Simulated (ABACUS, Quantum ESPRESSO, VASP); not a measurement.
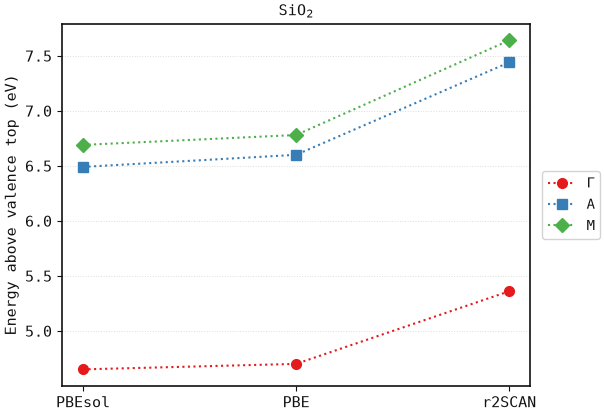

Lowest conduction level at each named k point, counted from the valence-band top at Γ, by several methods on one cell of rutile-type SiO₂, space group P4_2/mnm (No. 136), 6 atoms in the cell; a = 4.261 Å, c = 2.711 Å (tetragonal axes). All runs are without spin-orbit coupling and carry no moments. The cell is at −6 GPa in PBE.

> How do the methods rank at Γ?

From low to high: PBEsol 4.65, PBE 4.70, r2SCAN 5.36 eV. Too close to rank are PBEsol against PBE (different programs, potentials and cutoffs).

> Do the methods agree on which of these conduction levels is lowest?

Yes: all put it at Γ.

```
method           program  Γ (eV)  A (eV)  M (eV)
PBEsol              VASP    4.65    6.49    6.69
   PBE  Quantum ESPRESSO    4.70    6.60    6.78
r2SCAN            ABACUS    5.36    7.44    7.64
```

Settings. PBEsol: VASP PAW PBE potentials, release 64 (Si, O), 6×6×10 k mesh, 520 eV cutoff, Fermi-Dirac smearing of 0.05 eV (VASP 6.6.1). PBE: SSSP 1.3 efficiency PBE, 6×6×10 k mesh, 748 eV cutoff, Fermi-Dirac smearing of 0.05 eV (Quantum ESPRESSO 7.5). r2SCAN: SG15 ONCV 1.2 PBE, 4×4×6 k mesh, 1320 eV cutoff, Fermi-Dirac smearing of 0.05 eV (ABACUS 3.10.1).

The runs come from different programs and meshes, which adds differences of its own. LDA, GGA and most meta-GGA functionals understate gaps. The usual form of SiO2 is α-quartz. PBEsol: the PAW data sets were made with another functional. r2SCAN: the potentials were made for another functional.

Wall times with 6 atoms in the input: PBE single point in Quantum ESPRESSO, 18 s on 2 MPI ranks of AMD EPYC 9R45 (Zen 5). The hosts were shared with other jobs.
